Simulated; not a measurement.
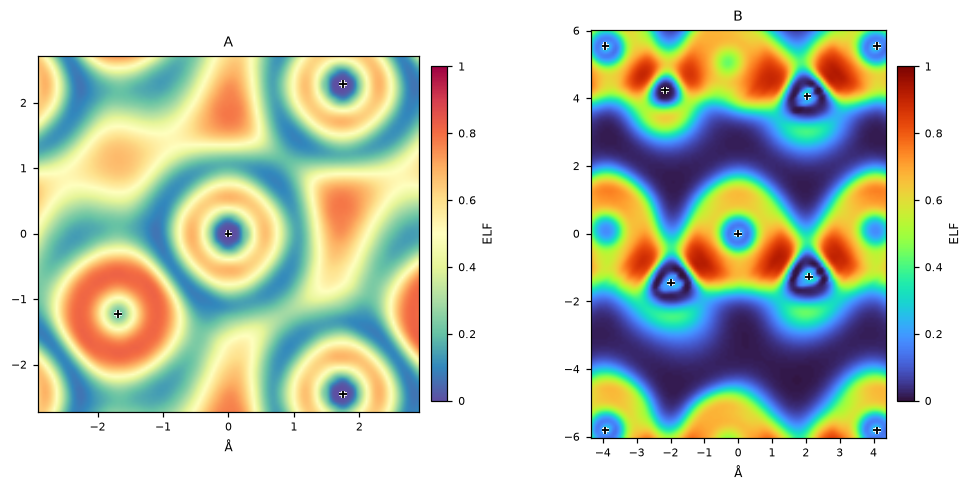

The ELF of 2 systems, each on a plane through atoms (crosses mark nuclei in the plane).

Level of theory: DFT PBEsol, scalar-relativistic, plane waves, PAW.

System 1: Al6BAs8 (cell with a defect), the (11̄0) plane of the calculation cell. The program warned that a starting moment wasn't kept; spin-polarised, but the moments vanished.

```yaml
crystal:
  lattice:
    - [0.00000, 5.67580, -5.67580]
    - [5.67580, 5.67580, 0.00000]
    - [5.67580, 0.00000, -5.67580]
  atoms:
    - { symbol: B, position: [0.47569, 0.02431, 0.47569] }
    - { symbol: Al, position: [0.01487, 0.97952, 0.48983] }
    - { symbol: Al, position: [0.01487, 0.51577, 0.48983] }
    - { symbol: Al, position: [0.48983, 0.97952, 0.01487] }
    - { symbol: Al, position: [0.48983, 0.51577, 0.01487] }
    - { symbol: Al, position: [0.98987, 0.01013, 0.98987] }
    - { symbol: Al, position: [0.99815, 0.50185, 0.99815] }
    - { symbol: As, position: [0.11721, 0.12823, 0.11721] }
    - { symbol: As, position: [0.11721, 0.63735, 0.11721] }
    - { symbol: As, position: [0.60116, 0.12896, 0.14092] }
    - { symbol: As, position: [0.61518, 0.60673, 0.17137] }
    - { symbol: As, position: [0.14092, 0.12896, 0.60116] }
    - { symbol: As, position: [0.17137, 0.60673, 0.61518] }
    - { symbol: As, position: [0.63192, 0.02133, 0.63192] }
    - { symbol: As, position: [0.63192, 0.71484, 0.63192] }
```

System 2: Ti6O, the (100) plane of the conventional cell. Space group P-31m; computed pressure about −5 GPa in this cell; computed without spin polarisation.

```
CELL_PARAMETERS angstrom
5.13000 0.00000 0.00000
-2.56500 4.44271 0.00000
0.00000 0.00000 4.74000
ATOMIC_POSITIONS crystal
Ti 0.32980 0.00000 0.25908
Ti 0.00000 0.32980 0.25908
Ti 0.67020 0.67020 0.25908
Ti 0.00000 0.67020 0.74092
Ti 0.67020 0.00000 0.74092
Ti 0.32980 0.32980 0.74092
O 0.00000 0.00000 0.00000
```

Q: Which map belongs to which system?

A: Panel A is system 2, Ti6O: the plane holds Ti and O. Ti–O (2.09 Å): the ELF peaks at about 0.80 in the valence shell of O, 0.6 Å from its nucleus, and is about 0.10 at the midpoint; no localised pair shows between them. Panel B is system 1, Al6BAs8: the plane holds B, Al and As. Al–As (2.45 Å): the ELF peaks at about 0.90 between the atoms; localised, covalent bonding.

Run times: of two timed runs behind this (PBEsol relaxation; inputs of 7 to 15 atoms), the shorter took 2.5 min of wall time and the longer 3.6 min, on 2 to 4 threads of Intel Xeon at 2.5 GHz (Skylake/Cascade Lake). Launch command of the longer: `dft run input.yaml --threads 2 --pin off --max-ram 5120MiB --backend cpu --events-out ev --progress --plain --runs-dir out`. The hosts were shared, so the times are rough. The program was a development build.
